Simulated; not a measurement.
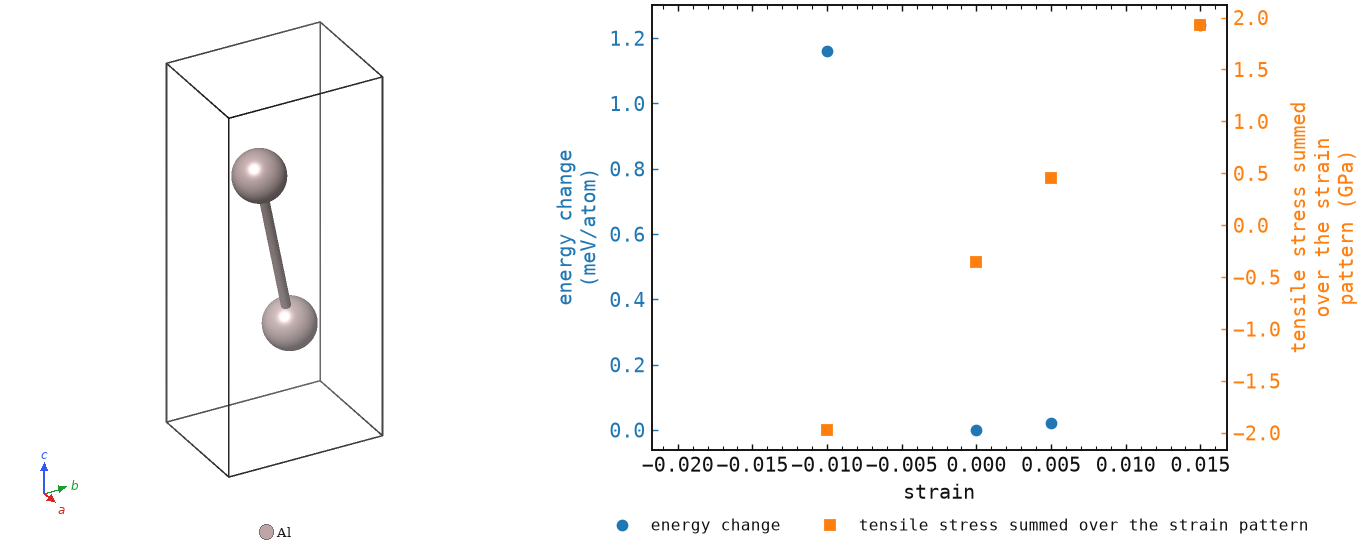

The plot gives the computed energy change and tensile stress summed over the strain pattern against strain for Al, space group P6_3/mmc (No. 194). The cell is drawn beside the plot.

The given structure:
```
CELL_PARAMETERS angstrom
2.80809 0.00000 0.00000
-1.40404 2.43187 0.00000
0.00000 0.00000 4.68908
ATOMIC_POSITIONS crystal
Al 0.66667 0.33333 0.75000
Al 0.33333 0.66667 0.25000
```

Computed with an electronic-structure code: homogeneous strain of a crystal along one Voigt pattern with engineering shear, fractional coordinates fixed, by plane-wave density functional theory with PAW datasets, free energies less that of the undisturbed cell; scalar-relativistic. Level: r2SCAN, no spin polarisation.

- wave cutoff: 500 eV
- k mesh: 24×24×14
- occupations: Gaussian
- smearing width: 0.15 eV
- k shift: (0, 0, 0) (mesh steps)
- start: relaxed
- strain pattern: (0, 1, 0, 0, 0, 0) (xx yy zz yz xz xy with engineering shear)

The point at strain −0.020 is left out of the plot. What does the calculation give there?

```
strain  energy change (meV/atom)  tensile stress summed over the strain pattern (GPa)
-0.020                      3.97                                               -3.683
```

Time and hardware: 5 of the runs behind this (r2SCAN single point; inputs of 2 atoms) took 16 to 35 s of wall time each (median 24 s), on 1 to 2 threads of Intel Xeon at 2.5 GHz (Skylake/Cascade Lake) or Intel Xeon at 2.7 GHz. The hosts were shared, and the program was a development build.
